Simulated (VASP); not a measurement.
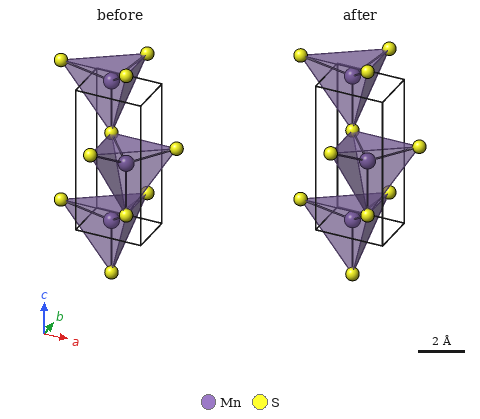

The structure of a crystal of MnS (set up in P6_3mc) before (left) and after (right) a relaxation, at one scale.

Style: polyhedral. Shown: the cell of the calculation, slightly off an axis.

The run lets cell and atoms move.

All numbers below come from VASP, Kohn-Sham DFT of a periodic cell, PBE with D3(BJ), DFT+U, VASP PAW PBE potentials, recommended.

The input:
```python
from ase import Atoms
from ase.calculators.vasp import Vasp
from ase.filters import FrechetCellFilter
from ase.optimize import BFGS

atoms = Atoms(
    ['Mn', 'Mn', 'S', 'S'],
    cell=[[3.9535769233, 0.0, 0.0], [-1.9767884617, 3.4238980514, 0.0], [0.0, 0.0, 6.34252886]],
    scaled_positions=[[0.6666666667, 0.3333333333, 0.49884467], [0.3333333333, 0.6666666667, 0.99884467], [0.3333333333, 0.6666666667, 0.6261543], [0.6666666667, 0.3333333333, 0.1261543]],
    pbc=True,
)
atoms.set_initial_magnetic_moments([4.0, -2.0, 0.0, 0.0])
calc = Vasp(
    directory='calc',
    xc='pbe',
    pp='PBE',
    setups='recommended',
    prec='Accurate',
    encut=600,
    ediff=1e-06,
    ismear=0,
    sigma=0.1,
    lreal=False,
    lasph=True,
    nelm=150,
    algo='Normal',
    isif=2,
    lwave=False,
    lcharg=False,
    ispin=2,
    lorbit=11,
    lmaxmix=4,
    ldautype=2,
    ldauprint=1,
    ivdw=12,
    maxmix=10,
    ldau_luj={'Mn': {'L': 2, 'U': 7, 'J': 0}},
    kpts=[8, 8, 4],
    gamma=True,
)
atoms.calc = calc
opt = BFGS(FrechetCellFilter(atoms), trajectory='relax.traj')
converged = opt.run(fmax=0.02, steps=40)
print('converged:', converged)

print('energy (eV):', atoms.get_potential_energy())
print('free energy (eV):', atoms.get_potential_energy(force_consistent=True))
print('forces (eV/A):')
print(atoms.get_forces())
print('stress (eV/A^3, Voigt):', atoms.get_stress())
print('Fermi level (eV):', calc.get_fermi_level())
print('moment (muB):', atoms.get_magnetic_moment())
print('site moments (muB):', atoms.get_magnetic_moments())
print('cell (A, degrees):', atoms.cell.cellpar())
print('volume (A^3):', atoms.get_volume())
print('scaled positions:')
print(atoms.get_scaled_positions())
```

Run as
```bash
python run.py
```

Describe what moved and what it gained.

Answer. The run was cut off at its time limit before it had confirmed the relaxation, so the last structure need not be the relaxed one. After 6 geometry steps the energy has fallen by 34.4 meV per atom. The largest force component goes from 0.32 to 0.001 eV/Å. Pressure: 5.75 GPa at the start and −0.11 GPa at the end. The largest moves relative to the cell, 0.020 Å, are those of Mn and S atoms. By element the largest moves are S 0.020 Å, Mn 0.020 Å. Cell: a = b 3.954 → 4.064 Å (+2.8 %), c 6.343 → 6.531 Å (+3.0 %). Volume +8.8 %. Among the contacts that change: Mn–S 2.364 → 2.475 Å, Mn–S 2.421 → 2.476 Å. The space group stays P6_3mc (No. 186). It ran on 1 thread of AMD EPYC 7R13 Processor (Zen 3), on a shared host.

Run time: the VASP run behind this (4 atoms in its input, one SCF iteration) was stopped at its time limit after 25 min of wall time on one MPI rank of AMD EPYC 7R13 (Zen 3). The machine was shared with other jobs.
